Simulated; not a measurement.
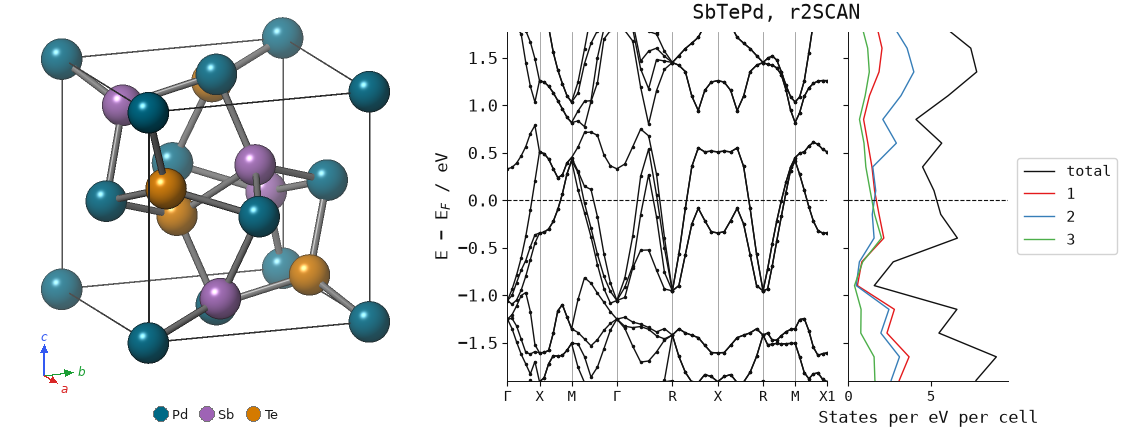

Band structure and density of states, beside the structure. Energies are counted from the Fermi level. The path runs straight from each named point to the next. The partial curves are projected on Löwdin-orthogonalised atomic shells.

Structure: SbTePd, space group P2_13 (No. 198), 12 atoms in the cell; a = 6.64 Å, b = 6.64 Å, c = 6.64 Å, α = 90.00°, β = 90.00°, γ = 90.00°.

DFT with r2SCAN, PAW plane waves, no spin polarisation, 5×5×5 k mesh, 500 eV cutoff, Fermi-Dirac smearing of 0.051 eV.

**The numbered curves are projections. Which is which? The candidates: Pd 4d, Sb 5p, Te 5p.**

1 is Te 5p; 2 is Sb 5p; 3 is Pd 4d.

**Does this material conduct, going by its bands?**

A metal: 4 bands cross the Fermi level along this path.

The atoms aren't at rest in this cell (largest force 0.5 eV/Å), so the relaxed material can differ.

Time and hardware: the run behind this (12 atoms in its input) took 6.2 min (wall time) on one thread (processor not recorded). The program was a development build.
